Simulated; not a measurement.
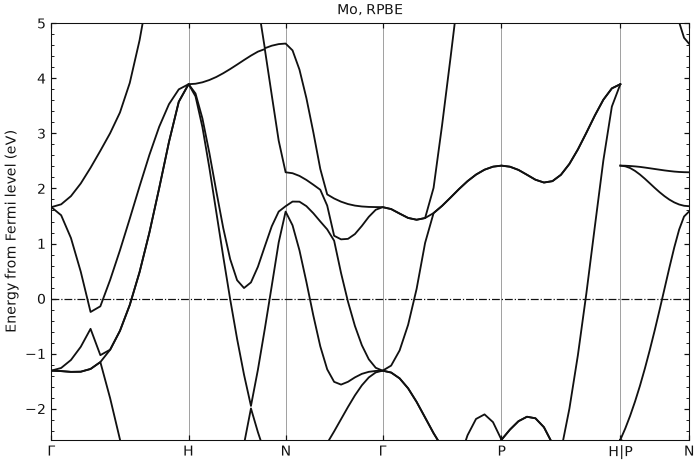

Band structure. Energies are counted from the Fermi level.

Which Bravais lattice do the labels of the path belong to?

Answer. A body-centred cubic lattice: the path Γ–H–N–Γ–P–H|P–N runs through the special points of its Brillouin zone.

System: bcc Mo, space group Im-3m (No. 229), 1 atom in the primitive cell.

```cif
data_structure
_symmetry_space_group_name_H-M 'Im-3m'
_symmetry_Int_Tables_number 229
_cell_length_a 3.1676
_cell_length_b 3.1676
_cell_length_c 3.1676
_cell_angle_alpha 90.000
_cell_angle_beta 90.000
_cell_angle_gamma 90.000
_cell_volume 31.78
loop_
_atom_site_label
_atom_site_type_symbol
_atom_site_symmetry_multiplicity
_atom_site_Wyckoff_symbol
_atom_site_fract_x
_atom_site_fract_y
_atom_site_fract_z
_atom_site_occupancy
Mo1 Mo 2 a 0.00000 0.00000 0.00000 1
```

Computed with an electronic-structure code: RPBE, built-in PAW, no spin polarisation, no spin-orbit coupling, 7×7×7 k mesh, 420 eV cutoff, Fermi-Dirac smearing of 0.05 eV.

Does this material conduct, going by its bands?

Answer. A metal: bands cross the Fermi level along this path.

The k mesh is coarse (spacing up to 0.40 Å⁻¹), so the values aren't converged. The PAW data sets were made with another functional. Bands are joined in order of energy, so crossings between the computed points show as kinks or gaps.

Timing: the RPBE band structure behind this took 0.55 s of wall time on 2 threads of Arm Neoverse V2, with a peak memory of 0.24 GiB. Command: `dft run input.yaml --threads 2 --pin off --max-ram 5632MiB --backend cpu --events-out ev --progress --plain --runs-dir out`. The host was shared, so the time is rough. The program was a development build.
